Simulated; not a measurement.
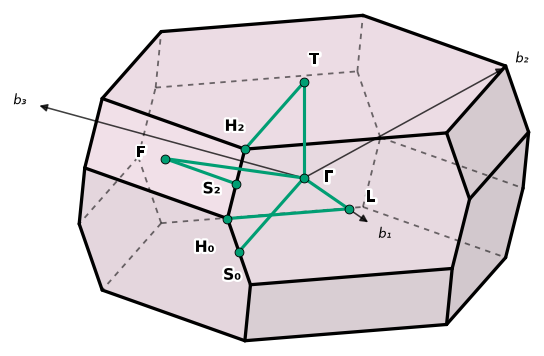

The first Brillouin zone and its special points. Crystal: SnTePbSe, the end point of a relaxation with the program, DFT PBEsol, scalar-relativistic, plane waves, PAW. The drawing is computed from the coordinates (standard cell, symmetry found to 0.002 Å).

Space group R3m, No. 160, hexagonal axes; a = 4.381 Å, b = 4.381 Å, c = 21.444 Å, α = 90.00°, β = 90.00°, γ = 120.00°.

Labels and path follow the convention of Hinuma et al. (2017), as computed by seekpath; the arrows show the directions of the reciprocal primitive vectors b₁, b₂, b₃, in which coordinates are given; lengths include the factor 2π.

> List the special points with their coordinates and distances from Γ.

```json
{"point": "Γ", "k₁": "0", "k₂": "0", "k₃": "0", "length of k (1/Å)": "0.000"}
{"point": "T", "k₁": "1/2", "k₂": "1/2", "k₃": "1/2", "length of k (1/Å)": "0.440"}
{"point": "L", "k₁": "1/2", "k₂": "0", "k₃": "0", "length of k (1/Å)": "0.841"}
{"point": "F", "k₁": "1/2", "k₂": "0", "k₃": "1/2", "length of k (1/Å)": "0.878"}
{"point": "S₀", "k₁": "0.344", "k₂": "−0.344", "k₃": "0", "length of k (1/Å)": "0.986"}
{"point": "S₂", "k₁": "0.656", "k₂": "0", "k₃": "0.344", "length of k (1/Å)": "0.986"}
{"point": "H₀", "k₁": "1/2", "k₂": "−0.188", "k₃": "0.188", "length of k (1/Å)": "0.998"}
{"point": "H₂", "k₁": "0.812", "k₂": "0.188", "k₃": "1/2", "length of k (1/Å)": "0.998"}
```

> What is the zone's volume?

(2π)³ over the primitive cell's volume of 118.82 Å³: 2.09 Å⁻³.

Time and hardware: the PBEsol cell relaxation behind this (4 atoms in its input) needed 2 min on 2 threads of Intel Xeon 6975P-C (Granite Rapids), with a peak memory of 0.92 GiB. Launch command: `dft run input.yaml --threads 2 --pin off --max-ram 6144MiB --backend cpu --events-out ev --progress --plain --runs-dir out`. The host was shared with other jobs. The program was a development build.
